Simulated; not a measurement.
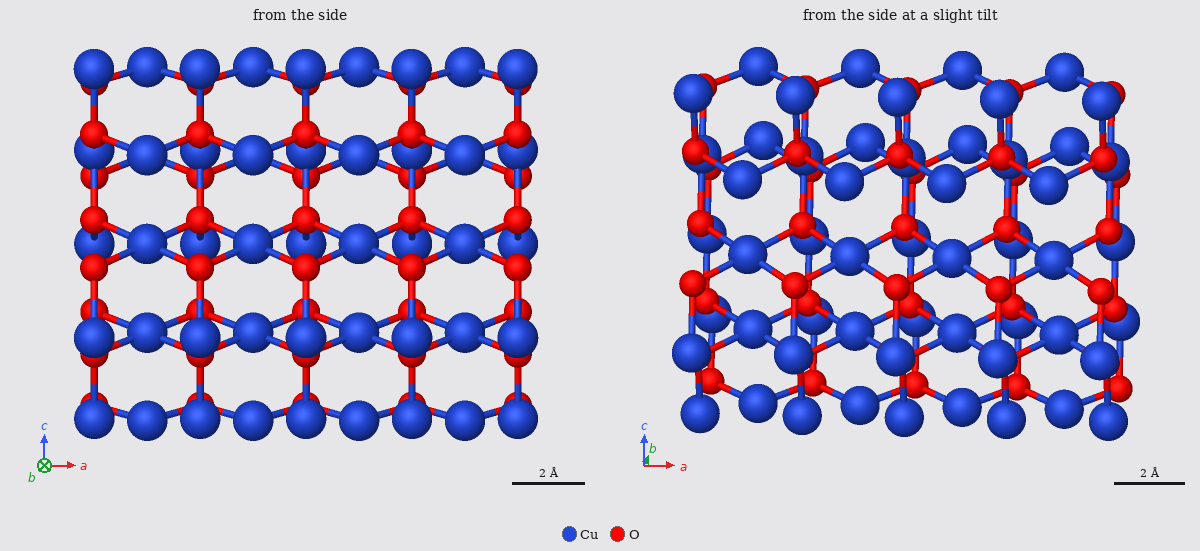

A ball-and-stick picture of a periodic slab, seen from the side and from the side at a slight tilt. The surface normal points up in side views; the vacuum is left out. 4×1 cells are drawn in the plane, with atoms at the edges repeated.

The cell holds 10 Cu, 8 O. The slab was cut from bulk CuO (C2/c).

### How far apart are the outermost atoms along the normal?

About 10 Å from the lowest to the highest atom.

### Name the surface by its Miller indices.

(1 0 -1).

The cell started as a structure based on an entry of the Materials Project, from which, or from its relaxed cell, a slab was cut. The atoms were relaxed in a fixed cell with DFT PBE, scalar-relativistic, plane waves, PAW.

Run time: the PBE relaxation behind this (18 atoms in its input) took 48 min on 2 threads of Intel Xeon at 2.5 GHz (Skylake/Cascade Lake), with a peak memory of 2 GiB. The host was shared, so the time is rough. The program was a development build.
